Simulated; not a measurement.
Band-structure calculation, with input and output: MoTe2 (part 2 of 2)

MoTe2 (6 atoms in the cell); DFT, PBE, plane waves, PAW, no spin polarisation; cutoff 420 eV, 12×12×2 k-mesh, Fermi–Dirac smearing of 0.02 eV. The structure derives from a Materials Project entry. The geometry comes from this level: r2scan-rvv10 (a point of a series of strains).

File v_z.tsv
```
# z_ang	v_es[eV]	v_tot[eV]
# format = dft-planar-average/11
# xc	pbe
# density_cutoff_ev	1680
# datasets	Te=:simpson_from_first_knot:soft	Mo=:simpson_from_first_knot:soft
# lattice	3.542131199	0.000000000	0.000000000
# lattice	-1.771065600	3.067575602	0.000000000
# lattice	0.000000000	0.000000000	14.176275555
# sites	6
# site	52	-0.000000000	2.045050401	1.749339136
# site	52	1.771065600	1.022525201	8.837826696
# site	52	1.771065600	1.022525201	12.426936419
# site	52	-0.000000000	2.045050401	5.338448859
# site	42	-0.000000000	2.045050401	10.632380980
# site	42	1.771065600	1.022525201	3.543894574
0.000000	1.580843e1	1.024990e1
0.147670	1.571626e1	1.003926e1
0.295339	1.543597e1	9.414710e0
0.443009	1.491421e1	8.385372e0
0.590678	1.407269e1	6.921702e0
0.738348	1.263873e1	4.756289e0
0.886017	1.072109e1	2.054031e0
1.033687	9.167222e0	-2.958717e-1
1.181356	8.661523e0	-1.615613e0
1.329026	9.294166e0	-1.736614e0
1.476695	1.062418e1	-9.957158e-1
1.624365	1.185813e1	-1.512534e-1
1.772034	1.221061e1	-3.416900e-3
1.919704	1.139667e1	-8.612352e-1
2.067374	9.811764e0	-2.320013e0
2.215043	8.216009e0	-3.634495e0
2.362713	7.239172e0	-4.245798e0
2.510382	7.029991e0	-4.181339e0
2.658052	7.046872e0	-4.118466e0
2.805721	6.332366e0	-5.013343e0
2.953391	4.450620e0	-7.246891e0
3.101060	2.024543e0	-1.008173e1
3.248730	-1.977766e-1	-1.265585e1
3.396399	-1.740638e0	-1.442968e1
3.544069	-2.287945e0	-1.505780e1
3.691738	-1.738076e0	-1.442674e1
3.839408	-1.931524e-1	-1.265052e1
3.987077	2.030279e0	-1.007506e1
4.134747	4.456094e0	-7.240472e0
4.282417	6.335531e0	-5.009524e0
4.430086	7.047357e0	-4.117818e0
4.577756	7.029926e0	-4.181807e0
4.725425	7.240555e0	-4.245257e0
4.873095	8.219299e0	-3.632019e0
5.020764	9.815898e0	-2.316372e0
5.168434	1.139985e1	-8.581452e-1
5.316103	1.221125e1	-2.477478e-3
5.463773	1.185608e1	-1.526050e-1
5.611442	1.062088e1	-9.978557e-1
5.759112	9.291679e0	-1.737484e0
5.906781	8.661398e0	-1.613828e0
6.054451	9.169936e0	-2.912356e-1
6.202121	1.072572e1	2.060563e0
6.349790	1.264311e1	4.762624e0
6.497460	1.407548e1	6.926464e0
6.645129	1.491607e1	8.389193e0
6.792799	1.543735e1	9.418004e0
6.940468	1.571737e1	1.004227e1
7.088138	1.580945e1	1.025281e1
7.235807	1.571737e1	1.004227e1
7.383477	1.543735e1	9.418004e0
7.531146	1.491607e1	8.389193e0
7.678816	1.407548e1	6.926464e0
7.826485	1.264311e1	4.762624e0
7.974155	1.072572e1	2.060563e0
8.121825	9.169936e0	-2.912356e-1
8.269494	8.661398e0	-1.613828e0
8.417164	9.291679e0	-1.737484e0
8.564833	1.062088e1	-9.978557e-1
8.712503	1.185608e1	-1.526050e-1
8.860172	1.221125e1	-2.477478e-3
9.007842	1.139985e1	-8.581452e-1
9.155511	9.815898e0	-2.316372e0
9.303181	8.219299e0	-3.632019e0
9.450850	7.240555e0	-4.245257e0
9.598520	7.029926e0	-4.181807e0
9.746189	7.047357e0	-4.117818e0
9.893859	6.335531e0	-5.009524e0
10.041529	4.456094e0	-7.240472e0
10.189198	2.030279e0	-1.007506e1
10.336868	-1.931524e-1	-1.265052e1
10.484537	-1.738076e0	-1.442674e1
10.632207	-2.287945e0	-1.505780e1
10.779876	-1.740638e0	-1.442968e1
10.927546	-1.977766e-1	-1.265585e1
11.075215	2.024543e0	-1.008173e1
11.222885	4.450620e0	-7.246891e0
11.370554	6.332366e0	-5.013343e0
11.518224	7.046872e0	-4.118466e0
11.665893	7.029991e0	-4.181339e0
11.813563	7.239172e0	-4.245798e0
11.961232	8.216009e0	-3.634495e0
12.108902	9.811764e0	-2.320013e0
12.256572	1.139667e1	-8.612352e-1
12.404241	1.221061e1	-3.416900e-3
12.551911	1.185813e1	-1.512534e-1
12.699580	1.062418e1	-9.957158e-1
12.847250	9.294166e0	-1.736614e0
12.994919	8.661523e0	-1.615613e0
13.142589	9.167222e0	-2.958717e-1
13.290258	1.072109e1	2.054031e0
13.437928	1.263873e1	4.756289e0
13.585597	1.407269e1	6.921702e0
13.733267	1.491421e1	8.385372e0
13.880936	1.543597e1	9.414710e0
14.028606	1.571626e1	1.003926e1
```

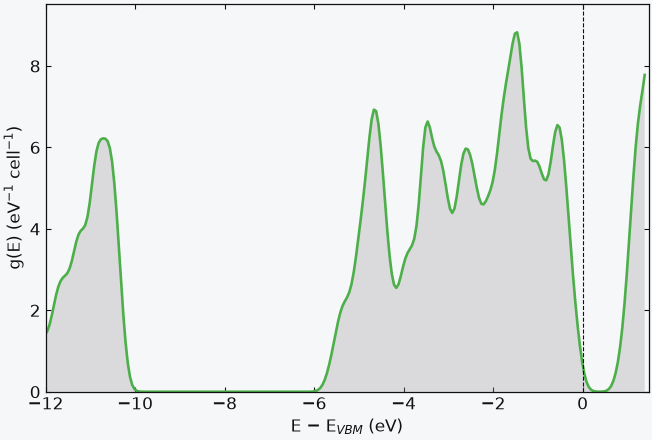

Fig. 1: Density of states (the curve is built from the levels of the k mesh with Gaussians 0.3 eV wide, which also blur the band edges), with energies from the valence-band top. There is a gap of 0.82 eV on the k-point mesh. The curves stop near 1.0 eV above the Fermi level, where the computed bands end. Small ripples come from the finite k-point mesh.

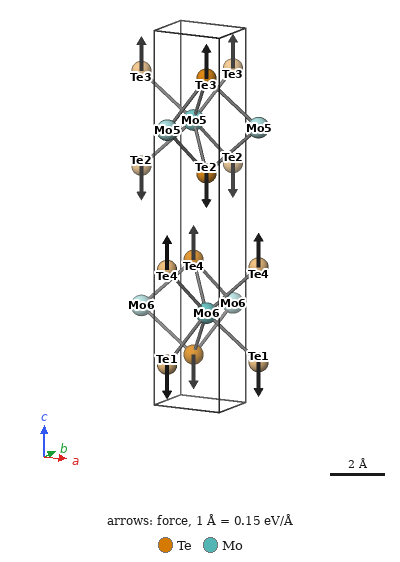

Fig. 2: Forces on the atoms as black arrows (ball-and-stick view of the cell of the calculation, seen slightly off an axis; neighbours outside the cell are drawn fainter; atoms are numbered from 1 in the order of the input). The largest act on all 4 Te atoms (0.20 eV/Å). The geometry is not a stationary point of this energy.

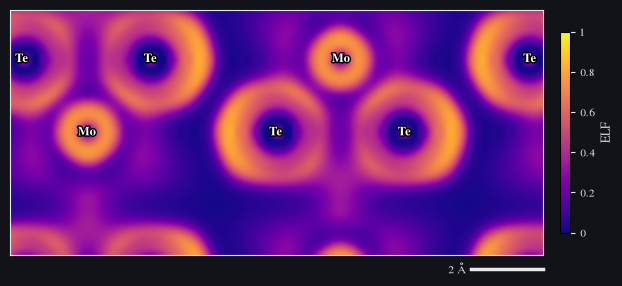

Fig. 3: ELF on the (110) plane of the conventional cell. Atoms in the plane: Te and Mo. Te–Mo (2.72 Å): the ELF is about 0.55 at the midpoint. The strong features right at Mo lie inside the PAW spheres (semicore, d or f shells) and say nothing about bonding. In a PAW calculation such maps are meaningful between the atoms, not at the nuclei.

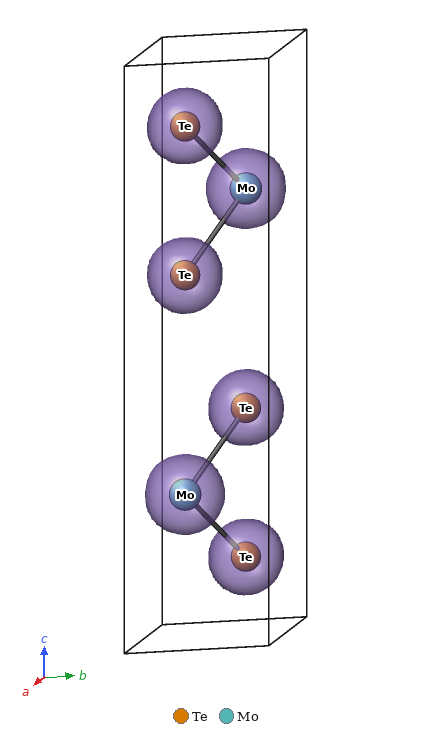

Fig. 4: Isosurface of the valence charge density (pseudo) at 0.8 e/Å³ (purple), seen slightly off an axis. Sticks mark near contacts. The outline is the cell set on symmetry axes. At this value the density breaks into separate islands; it holds about 65 % of the electrons treated as valence (semicore included). It is pinched off along the Te–Mo (2.72 Å) contacts. On the grid the lowest density along these lines, outside the cores, is 0.45 e/Å³ (Te–Mo, 2.72 Å).

The run was set up as follows.

Input file
```yaml
crystal:
  lattice:
    - [3.5421311991, 0.0, 0.0]
    - [-1.7710655996, 3.067575602, 0.0]
    - [0.0, 0.0, 14.1762755547]
  atoms:
    - { symbol: Te, position: [0.3333333333, 0.6666666667, 0.1233990641] }
    - { symbol: Te, position: [0.6666666667, 0.3333333333, 0.6234237379] }
    - { symbol: Te, position: [0.6666666667, 0.3333333333, 0.8766009359] }
    - { symbol: Te, position: [0.3333333333, 0.6666666667, 0.3765762621] }
    - { symbol: Mo, position: [0.3333333333, 0.6666666667, 0.7500122962] }
    - { symbol: Mo, position: [0.6666666667, 0.3333333333, 0.2499877038] }
kpoints:
  mp_grid: { grid: [12, 12, 2] }
  band_path:
    path:
      - [0.0, 0.0, 0.0]
      - [0.5, 0.0, 0.0]
      - [0.3333333333, 0.3333333333, 0.0]
      - [0.0, 0.0, 0.5]
      - [0.5, 0.0, 0.5]
      - [0.3333333333, 0.3333333333, 0.5]
      - [0.195312, 0.197917, 0.0]
    npoints: 1
hamiltonian:
  xc: pbe
scf:
  occupations: { method: fermi_dirac, width: 0.02 }
  n_extra_bands: 5
output:
  forces: true
  stress: true
  eigenvalues: true
  write_density: true
  write_potential: true
  elf: true
  volumetric_format: npy
```

Launched with:
```bash
dft run input.yaml --threads 4 --pin off --max-ram 4608MiB --backend cpu --events-out ev --progress --plain --runs-dir out
```

Summary

| quantity | value |
| --- | --- |
| outcome | converged |
| space group (tolerance 0.01 Å) | P6₃/mmc (194) |
| electrons treated | 92 |
| free energy | −37833.4375 eV |
| Fermi energy | 12.369 eV |
| gap on the k-point mesh | 0.82 eV |
| pressure | 1.91 GPa |
| largest force (length of the vector) | 0.198 eV/Å |
| hardware | 4 threads of Intel Xeon @ 2.70GHz, 189 GiB of memory available, shared host |
| wall time | 6.7 s (CPU time 24 s) |
| peak memory | 0.65 GiB |

Spin-orbit coupling is left out, which matters for Te.
